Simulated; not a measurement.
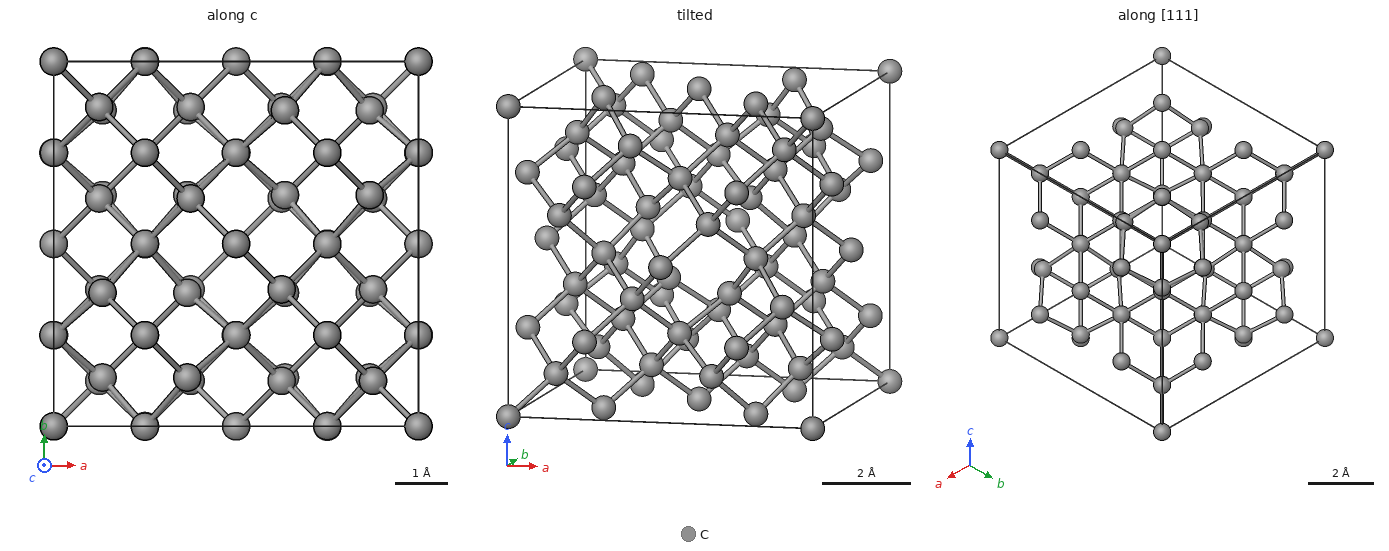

An orthographic ball-and-stick view of the structure, along the c axis, slightly off an axis and along [111]. The conventional unit cell is outlined; an atom on or near a face, edge or corner is repeated at each equivalent position.

Edges and angles: a = 7.143 Å, b = 7.143 Å, c = 7.143 Å, α = 90.00°, β = 90.00°, γ = 90.00°.

Treated as bonds: C–C up to 1.76 Å (cut-off distances).

The composition is C.

> Give the crystal system and centring.

Face-centred cubic.

> Describe the bonded network.

The bonds build a three-dimensional framework.

The structure was taken from a structure as deposited in the Crystallography Open Database. Later steps of the study changed the cell or its atoms. The atoms were relaxed in a fixed cell with the program, DFT PBE, scalar-relativistic, plane waves, PAW.

The PBE relaxation behind this (15 atoms in its input) took 4.5 s of wall time on 4 threads of Intel Xeon Platinum 8488C (Sapphire Rapids), with a peak memory of 0.44 GiB. The host was shared, and the program was a development build.
